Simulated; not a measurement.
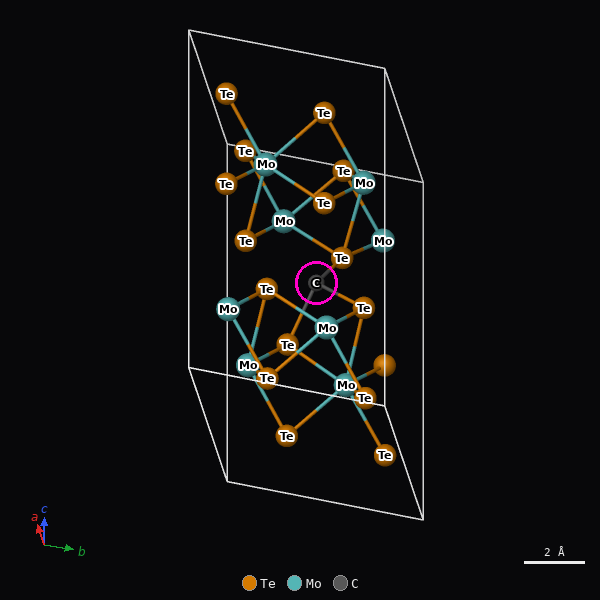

Ball-and-stick representation of a periodic structure, projected from a general direction. The edges of the supercell are marked. The host is Te2Mo, in a cell of 24 sites, and the cell is neutral. A ring marks the defect's site.

Q: What defect is present?

A: An interstitial carbon atom. It is bonded to three Te in a trigonal pyramidal arrangement at about 2.2 to 2.3 Å.

The atoms were relaxed in the host's cell with DFT PBE+D3(BJ), scalar-relativistic, plane waves, PAW.

Run time: the PBE+D3(BJ) relaxation behind this (25 atoms in its input) took 9.4 min (wall time) on 4 threads of Arm Neoverse V2, with a peak memory of 2.9 GiB. The machine was shared, so the time is rough. The program was a development build.
